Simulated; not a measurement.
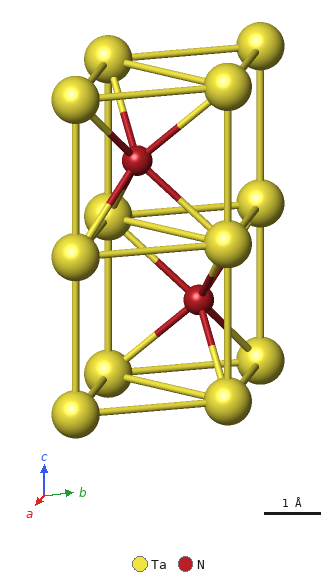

Lattice vibrations of crystalline TaN relaxed at 18 GPa, space group P6₃/mmc (No. 194), at the zone centre. A ball-and-stick model of the cell of the calculation, seen slightly off an axis.

Computed with DFT PBE, scalar-relativistic, plane waves, PAW. Set-up: plane-wave cutoff 420 eV; k-point mesh 18 × 18 × 8; occupations fermi dirac; smearing width 0.15 eV; target pressure 18 GPa; no spin polarisation.

The frequencies depend somewhat on the k-mesh and the smearing.

Q: Which optical modes does it have, at what frequencies, and is it stable there?

A: The calculation's cell holds 4 atoms, so there are 9 optical modes, in 6 levels. The optical modes span E₂u + B₂u + E₁u + E₂g + A₂u + B₁g. No level is unstable.

```csv
level,symmetry,frequency (cm⁻¹),activity
1,E₂u,153,silent
2,B₂u,271,silent
3,E₁u,445,infrared-active
4,E₂g,526,Raman-active
5,A₂u,539,infrared-active
6,B₁g,593,silent
```

In this calculation the crystal has no gap, so free carriers would screen its infrared response.

The displacement patterns (one member of each degenerate set):

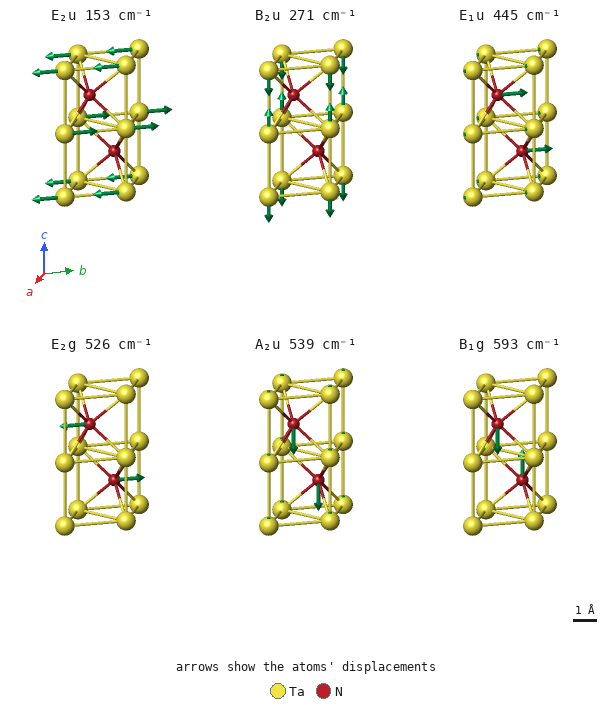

The PBE phonon run behind this took 6 min on one thread of Intel Xeon Platinum 8259CL (Skylake/Cascade Lake), with a peak memory of 2.1 GiB. The command was `dft run input.yaml --threads 1 --pin off --max-ram 3072MiB --backend cpu --events-out ev --progress --plain --runs-dir out`. The host was shared, so the time is rough. The program was a development build.
